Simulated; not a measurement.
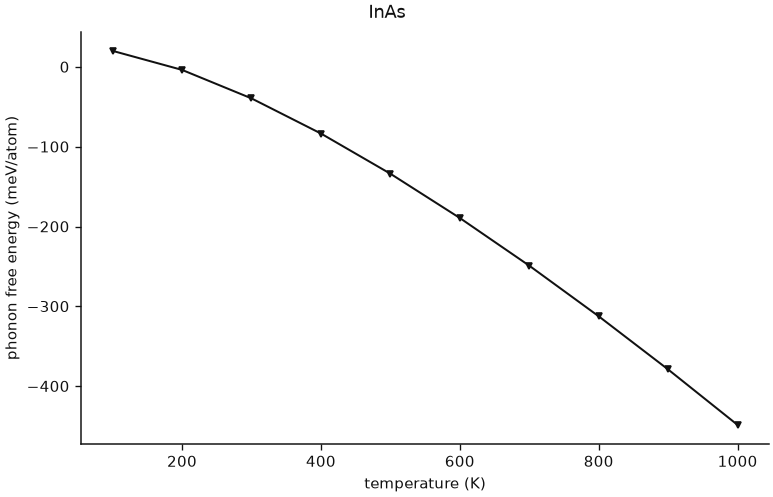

The plot gives the computed phonon free energy against temperature for InAs, space group F-43m (No. 216).

Structure:
```cif
data_structure
_symmetry_space_group_name_H-M 'P 1'
_symmetry_Int_Tables_number 1
_cell_length_a 4.3200
_cell_length_b 4.3200
_cell_length_c 4.3200
_cell_angle_alpha 60.000
_cell_angle_beta 60.000
_cell_angle_gamma 60.000
_cell_volume 57.01
loop_
_atom_site_label
_atom_site_type_symbol
_atom_site_fract_x
_atom_site_fract_y
_atom_site_fract_z
_atom_site_occupancy
In1 In 0.00000 0.00000 0.00000 1
As1 As 0.75000 0.75000 0.75000 1
```

How it was computed, with an electronic-structure code: plane-wave density functional theory, PAW datasets, Gaussian smearing 0.15 eV: harmonic lattice thermodynamics at fixed volume from displacements in the supercell given; kB is Boltzmann's constant. Level: r2SCAN, no spin polarisation.

- PAW set: soft_2
- wave cutoff: 500 eV
- k mesh of unit cell: 10×10×10
- supercell: (2, 2, 2)

From this curve and the settings, what does the calculation give for the phonon entropy and phonon heat capacity at the same points?

The phonon entropy rises from 1.868 kB/atom at temperature 100 K to 8.219 kB/atom at 1000 K. The phonon heat capacity rises from 2.057 kB/atom at temperature 100 K to 2.986 kB/atom at 1000 K.

```
temperature (K)  phonon entropy (kB/atom)  phonon heat capacity (kB/atom)
            100                     1.868                           2.057
            200                     3.545                           2.694
            300                     4.674                           2.857
            400                     5.506                           2.918
            500                     6.160                           2.947
            600                     6.699                           2.963
            700                     7.156                           2.972
            800                     7.554                           2.979
            900                     7.905                           2.983
           1000                     8.219                           2.986
```

Keep in mind: a metal or a gap under 0.1 eV, low and unstable modes depend on mesh and smearing.

The r2SCAN phonon run behind this needed 4.2 min on 4 threads of Arm Neoverse V2, with a peak memory of 4.4 GiB. Command: `dft run input.yaml --threads 4 --pin off --max-ram 7168MiB --backend cpu --events-out ev --progress --plain --runs-dir out`. The host was shared, and the program was a development build.
